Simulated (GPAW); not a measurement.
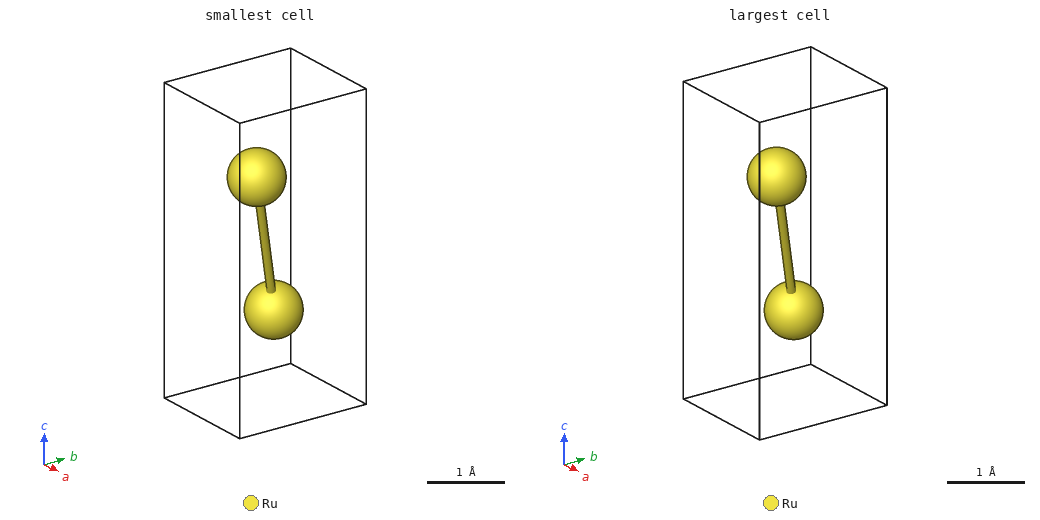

Ru, hexagonal close-packed (Mg type), space group P6₃/mmc (No. 194), relaxed (cell and atoms, zero pressure) with five choices of dispersion term on top of PBEsol; the smallest and the largest of the relaxed conventional cells are drawn to one scale (sticks follow a distance rule). The start was a structure as deposited in the Crystallography Open Database.

Alike in all runs: GPAW 26.7.0; functional PBEsol; potentials PAW data sets generated in the run's folder for this functional; cutoff 600 eV; k mesh 8 × 8 × 5 on the run's cell of 2 atoms; occupations fermi-dirac, width 0.05 eV; no spin polarisation; no spin-orbit coupling. All runs are metallic.

| level | volume (Å³/atom) | a (Å) | c (Å) |
| --- | --- | --- | --- |
| D3(BJ)-ATM | 13.06 | 2.672 | 4.224 |
| D4 | ? | ? | ? |
| none | 13.26 | 2.686 | 4.246 |
| D3(BJ) | 12.99 | 2.667 | 4.217 |
| D3 | 13.01 | 2.669 | 4.220 |

Question: Fill in the row of D4.

Answer: Volume 13.14 Å³/atom; a 2.677 Å; c 4.233 Å. That is between D3(BJ)-ATM and none in volume.

Question: Order the levels by the relaxed volume, smallest first.

Answer: D3(BJ) (12.99 Å³/atom), D3 (13.01 Å³/atom), D3(BJ)-ATM (13.06 Å³/atom), D4 (13.14 Å³/atom), none (13.26 Å³/atom). Rows within a few tenths of a per cent can't be told apart.

Caveat: later steps reuse the first step's grids; pairwise dispersion terms can overbind metals strongly.

Cost: 5 timed runs behind this (inputs of 2 atoms) needed 50 to 66 s of wall time each (median 61 s), on one thread of Arm Neoverse V1. For example: PBEsol cell relaxation, 50 s; PBEsol+D3(BJ) cell relaxation, 61 s; PBEsol+D3 cell relaxation, 61 s; PBEsol+D4 cell relaxation, 66 s. The times give a sense of scale, and aren't a controlled comparison. The hosts were shared with other jobs.
